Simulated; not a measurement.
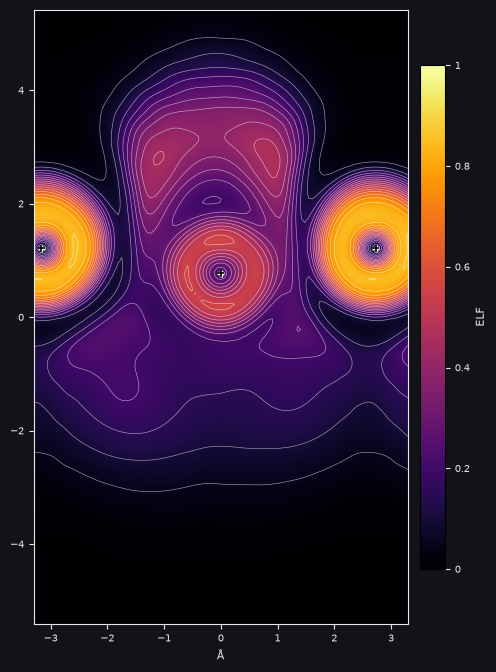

The electron localisation function on a plane through atoms (crosses mark nuclei in the plane).

Computed with an electronic-structure code, DFT, PAW plane waves, r2SCAN.

Candidates:
A. GdPd3 (slab), a = 4.16 Å, b = 4.17 Å, c = 19.43 Å, α = 90.00°, β = 90.00°, γ = 90.08°. Not relaxed (largest force component 1.5 eV/Å); site moments Gd: +7.1 μB in one cell of 4 atoms (a single local moment); spin-polarised.
B. ZrO2, a = 5.10 Å, b = 5.18 Å, c = 5.26 Å, α = 90.00°, β = 99.05°, γ = 90.00°. Space group P2₁/c; computed pressure about 7 GPa in this cell.

Question: Which system is this?

Answer: Candidate A: GdPd3 on the (110) plane of the calculation cell, a cut from vacuum to vacuum, which holds Pd and Gd. Gd–Pd (2.77 Å): the ELF is about 0.20 at the midpoint: no shared electron pair shows on this line.

Run times: of two timed runs behind this (inputs of 4 to 12 atoms), the shorter took 3.4 min of wall time and the longer 3.9 min, on one thread (processor not recorded). The program was a development build.
